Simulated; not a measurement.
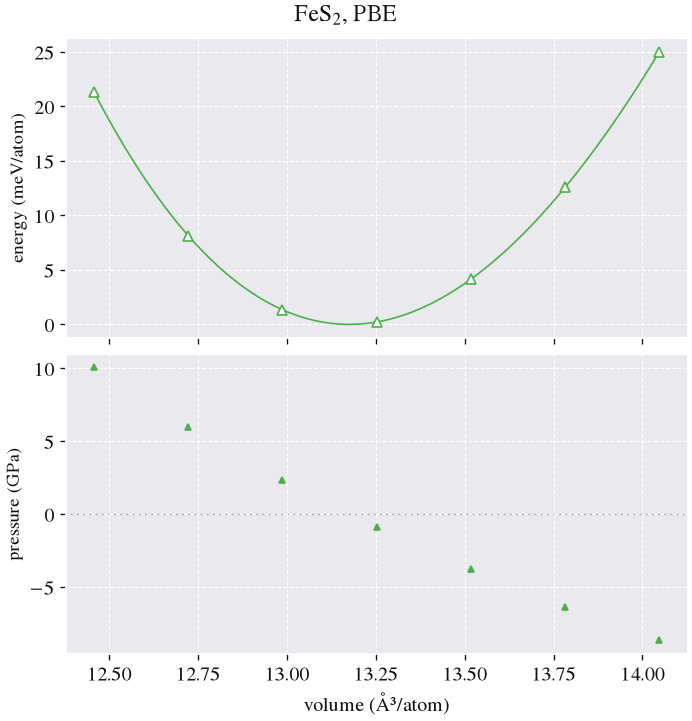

Plotted: energy and pressure against volume for FeS₂, space group Pa-3 (No. 205).

Cell as given: a = 5.418 Å, b = 5.418 Å, c = 5.418 Å, α = 90.00°, β = 90.00°, γ = 90.00°; 12 atoms.

How it was computed, with an electronic-structure code: all-electron LAPW DFT, collinear spins; energies at scaled volumes of the given cell, shape and fractions fixed, counted from the fit's minimum, third-order Birch-Murnaghan fit. Level: PBE, collinear spin.

```json
{"setting": "k mesh", "value": "5×5×5"}
{"setting": "occupations", "value": "Fermi–Dirac"}
{"setting": "smearing width", "value": "0.05 eV"}
{"setting": "potentials", "value": "all electron LAPW, scalar relativistic"}
{"setting": "program settings", "value": "basis error eV/atom 0.001"}
```

The numbers behind the figure:

```
volume (Å³/atom)  energy (meV/atom)  pressure (GPa)
           12.46              21.32           10.06
           12.72               8.14            5.97
           12.99               1.34            2.34
           13.25               0.22           -0.90
           13.52               4.15           -3.78
           13.78              12.59           -6.35
           14.05              25.03           -8.64
```

Caveats: the program warns: seeded moment not kept; shape and atomic fractions are frozen while scaling, which makes layered, chain and framework solids too stiff.

Run time: the PBE equation of state behind this (12 atoms in its input) needed 2.2 min (wall time) on 8 threads of Intel Xeon Platinum 8488C (Sapphire Rapids). The host was shared, and the program was a development build.
